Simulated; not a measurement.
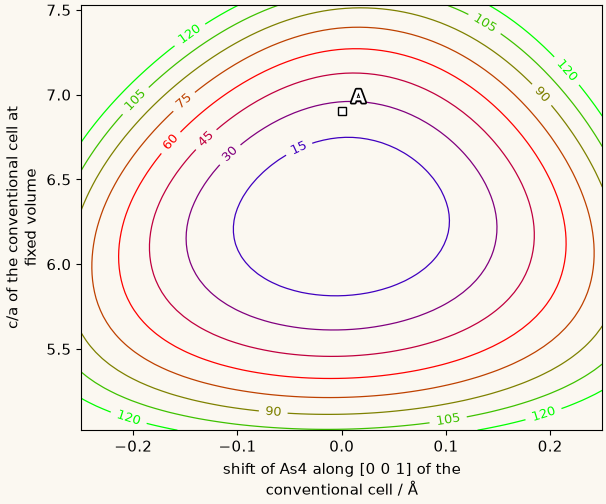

SrSn₂As₂ (R-3m, No. 166; 5 atoms in the cell). The energy is mapped over a free internal coordinate and the cell. First axis: shift of As4 along [0 0 1] of the conventional cell, Cartesian (0 0 1), its symmetry partners moved as symmetry demands (measured in the relaxed cell). Second axis: c/a of the conventional cell at fixed volume. Nothing is relaxed (all other coordinates fixed). The grid has 5 × 5 points. Points are written as (first, second). Energies: meV/atom, counted from the lowest grid point. 5 points of the grid have a gap on the k-mesh. The calculation used an electronic-structure code, DFT PBEsol, scalar-relativistic, plane waves, PAW. Settings: cutoff 420 eV, k-mesh 9×9×9, gaussian smearing 0.03 eV, no spin polarisation.

In the figure: contour lines labelled in meV/atom (none above 120), the point A. Between grid points the surface is interpolated.

Which way does the force act at A, and how strong is it?

Answer. A, at (0.000 Å, 6.90), is not a stationary point. The computed force is 30 meV/atom for each Å towards larger values of the first coordinate and 78 meV/atom for each unit towards smaller values of the second coordinate.

Cost: the run behind this (5 atoms in its input) needed 18 min of wall time on 2 threads of Intel Xeon at 2.5 GHz (Skylake/Cascade Lake). The command was `dft run input.yaml --threads 2 --pin off --max-ram 4096MiB --backend cpu --events-out ev --progress --plain --runs-dir out`. The host was shared, so the time is rough. The program was a development build.
